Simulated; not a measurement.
YS: several calculations on one system

## 1. Relaxation

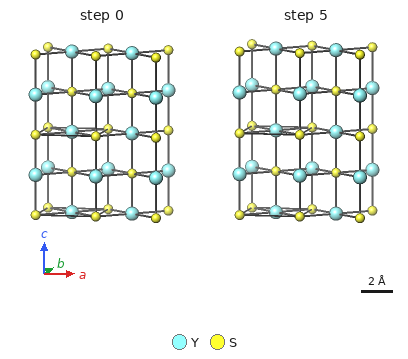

The structure of a crystal of YS (set up in I4/mmm) before (left) and after (right) a relaxation, at one scale.

The picture is a ball-and-stick view of the cell of the calculation, repeated 2 × 1 × 2 with one cell outlined, seen slightly off an axis.

Case: biaxial strain in the a-b plane of +4.5 %; c and atoms relaxed.

Method: DFT PBEsol, scalar-relativistic, plane waves, PAW.

Input
```yaml
crystal:
  lattice:
    - [2.8530373739, 2.8530373739, 0.0]
    - [-2.8530373739, 2.8530373739, 0.0]
    - [0.0, 0.0, 5.3129289278]
  atoms:
    - { symbol: "Y", position: [0.5, 0.5, 0.0] }
    - { symbol: "Y", position: [0.0, 0.0, 0.5] }
    - { symbol: S, position: [0.0, 0.0, 0.0] }
    - { symbol: S, position: [0.5, 0.5, 0.5] }
basis:
  ecutwfc: 420
kpoints:
  mp_grid: { grid: [14, 14, 10] }
hamiltonian:
  xc: pbesol
scf:
  occupations: { method: gaussian, width: 0.1 }
output:
  forces: true
  stress: true
  eigenvalues: true
relax:
  adjacent_minimum: "off"
  f_tol: 0.008
  max_steps: 40
  cell: { stress_tol: 0.015, fix: [a, b, gamma] }
```

Command:
```bash
dft run input.yaml --threads 1 --pin off --max-ram 2560MiB --backend cpu --events-out ev --progress --plain --runs-dir out
```

What changed between the two?

Answer. No atom moves by more than 0.005 Å relative to the cell. The volume changes by +1.8 %, with a = b unchanged at 4.035 Å, c 5.313 → 5.410 Å (+1.8 %). Among the contacts that change: Y1–S4 2.656 → 2.705 Å. The space group stays I4/mmm (No. 139). Over 4 accepted moves (5 points after the start) the energy falls by 25.4 meV per cell of the calculation. All forces vanish by symmetry, so only the cell relaxes. Pressure: −4.30 GPa at the start and −6.25 GPa at the end. At 1 point the geometry stayed and the basis and grid were re-selected for the new cell (energy shift of less than 0.05 meV per cell of the calculation at most each time). The run took 2.6 min on 1 thread of Arm Neoverse V1, on a shared host, peak memory 0.6 GiB.

## 2. Relaxation

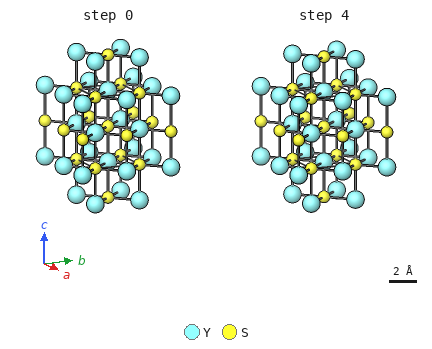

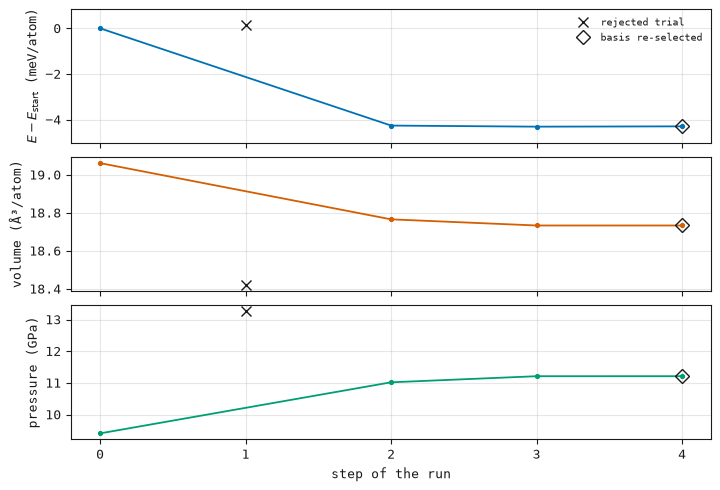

First and last geometry of a relaxation of crystalline YS (set up in I4/mmm), with the history of the run. The picture is a ball-and-stick view of the cell of the calculation, seen slightly off an axis.

Case: biaxial strain in the a-b plane of -4.5 %; c and atoms relaxed.

All numbers below come from an electronic-structure code, DFT PBEsol, scalar-relativistic, plane waves, PAW.

The input:
```yaml
crystal:
  lattice:
    - [2.6073212364, 2.6073212364, 0.0]
    - [-2.6073212364, 2.6073212364, 0.0]
    - [0.0, 0.0, 5.6077882927]
  atoms:
    - { symbol: "Y", position: [0.5, 0.5, 0.0] }
    - { symbol: "Y", position: [0.0, 0.0, 0.5] }
    - { symbol: S, position: [0.0, 0.0, 0.0] }
    - { symbol: S, position: [0.5, 0.5, 0.5] }
basis:
  ecutwfc: 420
kpoints:
  mp_grid: { grid: [14, 14, 10] }
hamiltonian:
  xc: pbesol
scf:
  occupations: { method: gaussian, width: 0.1 }
output:
  forces: true
  stress: true
  eigenvalues: true
relax:
  adjacent_minimum: "off"
  f_tol: 0.008
  max_steps: 40
  cell: { stress_tol: 0.015, fix: [a, b, gamma] }
```

Run as
```bash
dft run input.yaml --threads 1 --pin off --max-ram 2560MiB --backend cpu --events-out ev --progress --plain --runs-dir out
```

> Did the run converge, and what did it change?

It converged. Over 2 accepted moves (4 points after the start) the energy falls by 4.3 meV per atom. All forces vanish by symmetry, so only the cell relaxes. Pressure: 9.41 GPa at the start and 11.21 GPa at the end. The line search rejected the trial step at point 1 of the run, counted from 0. The SCF was repeated once at an unchanged geometry on a basis and grid sized afresh for the cell, which shifted the energy by less than 0.05 meV per atom at most. The atoms keep their places relative to the cell (all moves are under 0.005 Å). The drawn cell changes as follows: a = b unchanged at 3.687 Å, c 5.608 → 5.511 Å (−1.7 %); the volume changes by −1.7 %. Near-neighbour distances that change, for instance: Y1–S4 2.804 → 2.756 Å. The space group stays I4/mmm (No. 139).

| step | E − E(0), meV/atom | pressure, GPa | volume, Å³/atom | note |
| --- | --- | --- | --- | --- |
| 0 | 0.00 | 9.41 | 19.061 |  |
| 1 | 0.14 | 13.26 | 18.420 | rejected |
| 2 | -4.26 | 11.02 | 18.765 |  |
| 3 | -4.31 | 11.21 | 18.733 |  |
| 4 | -4.29 | 11.21 | 18.733 | same geometry, new basis |

## 3. Series

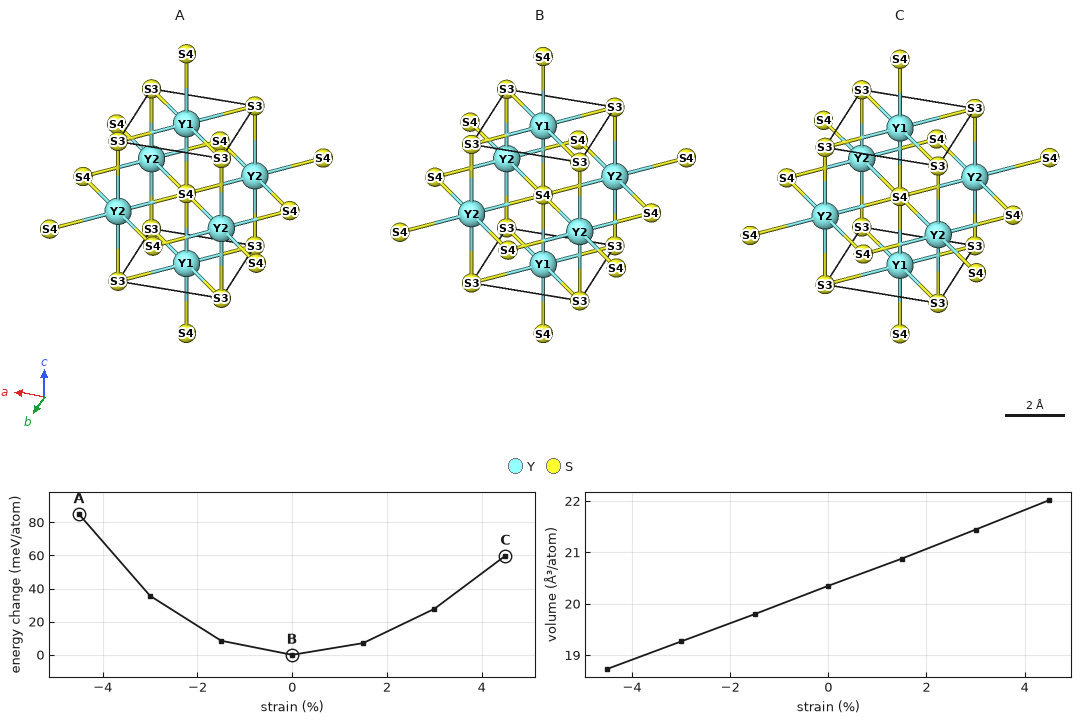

Members of a series of calculations on solid YS (set up in Fm-3m), marked on the first curve. A ball-and-stick model of the cell of the calculation, seen from a free direction.

The calculation used DFT PBEsol, scalar-relativistic, plane waves, PAW. Settings: plane-wave cutoff 420 eV; k-point mesh 14 × 14 × 10; occupations gaussian; smearing width 0.1 eV; no spin polarisation.

Which kind of strain is it, and how does the structure respond?

Answer. Biaxial strain in the a–b plane, c and atoms relaxed. A (strain −4.5 %): energy change 84.9 meV/atom, volume 18.73 Å³ per atom. B (strain 0.0 %): energy change 0.0 meV/atom, volume 20.35 Å³ per atom. C (strain 4.5 %): energy change 59.8 meV/atom, volume 22.02 Å³ per atom. The rest compares A with C. Cell: a = b 3.687 → 4.035 Å (+9.4 %), c 5.511 → 5.410 Å (−1.8 %). Volume +17.5 %. Some distances before and after: S–Y 2.607 → 2.853 Å, S–Y 2.756 → 2.705 Å.
